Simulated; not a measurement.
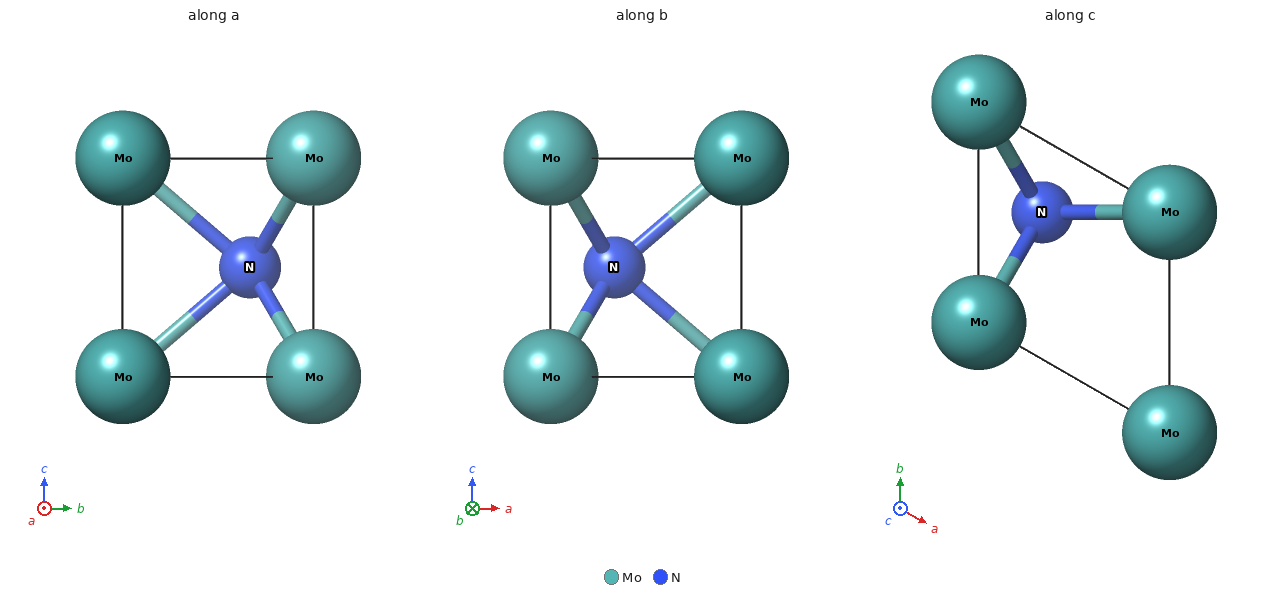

Crystal structure, ball-and-stick style, seen along the a axis, along the b axis and along the c axis. The edges of the conventional unit cell are marked.

Cell constants: a = 2.87 Å, b = 2.87 Å, c = 2.85 Å, α = 90.00°, β = 90.00°, γ = 120.00°.

The bonds drawn are Mo–N up to 2.75 Å (cut-off distances).

The composition is MoN.

Q: Identify the space group.

A: P-6m2 (No. 187), with Mo on 1a and N on 1d.

Q: How many neighbours does N have, and of what kind?

A: Six Mo in a trigonal prismatic arrangement at about 2.2 Å.

Q: Describe the connectivity.

A: The bonds build a three-dimensional framework.

The model was built from a structure as deposited in the Crystallography Open Database, with elements exchanged, so it need not be a known form of the compound. The structure drawn was relaxed with DFT PBE, scalar-relativistic, plane waves, PAW.

The PBE cell relaxation behind this (2 atoms in its input) took 56 s of wall time on one thread of Intel Xeon Platinum 8259CL (Skylake/Cascade Lake), with a peak memory of 0.47 GiB. The host was shared with other jobs. The program was a development build.
